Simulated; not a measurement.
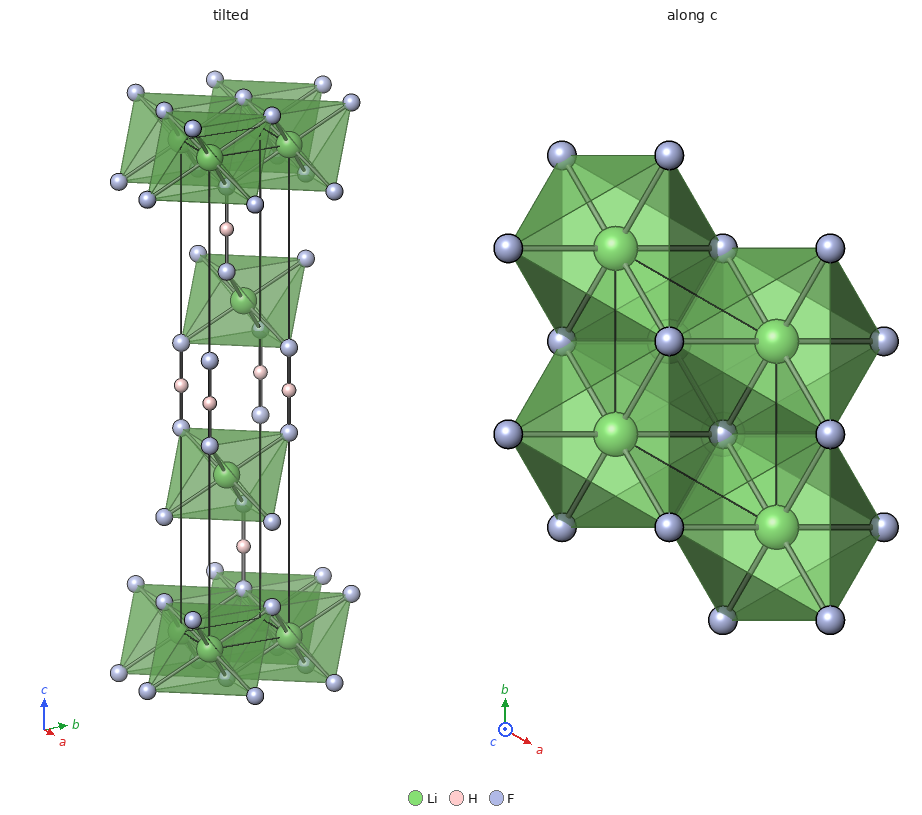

The image is a polyhedral drawing of a crystal, viewed slightly off an axis and along the c axis. The frame is the conventional unit cell; atoms at its boundary are shown with their periodic copies. Some atoms of the next cells are drawn as well.

LiHF2, delafossite (3R) type, space group R-3m (No. 166), a = 2.935 Å, b = 2.935 Å, c = 13.093 Å, α = 90.00°, β = 90.00°, γ = 120.00°. The structure comes from a structure listed in the Materials Project. Earlier steps of the study, as a rule a relaxation of our own, may have changed the cell and positions, so they can lie some per cent off the listed ones. It was the input of a calculation with the program.

This one geometry was computed with an electronic-structure code (DFT, plane waves, PAW) at three levels of theory: PBE, HSE06 and r2SCAN.

**Which level gives the highest pressure at this volume, and what does that say about its equilibrium volume?**

Highest: PBE (4.8 GPa), which points to the largest equilibrium volume. Lowest, with the smallest volume: r2SCAN (0.8 GPa). Levels within 0.5 GPa of each other can't be told apart.

**How does the band gap change with the level of theory?**

PBE: a gap of 8.46 eV, indirect; r2SCAN: a gap of 9.24 eV, indirect; HSE06: a gap of 10.76 eV, indirect.

**Collect the results in a table.**

| level | cutoff (eV) | k-mesh of the run's cell | gap (eV) | pressure (GPa) |
| --- | --- | --- | --- | --- |
| PBE | 420 | 10×10×10 | 8.46 | 4.8 |
| HSE06 | 420 | 8×8×8 | 10.76 | 1.5 |
| r2SCAN | 500 | 10×10×10 | 9.24 | 0.8 |

Gaps are taken on the k-mesh, the band path or extra points of each run.

Wall times with 4 atoms in the input: PBE single point, 1.2 s; r2SCAN single point, 2.3 s; HSE06 single point, 54 s. They ran on 4 threads of Arm Neoverse V2. Launch command: `dft run input.yaml --threads 4 --pin off --max-ram 4608MiB --backend cpu --events-out ev --progress --plain --runs-dir out`. This isn't a like-for-like benchmark. The hosts were shared with other jobs. The program was a development build.
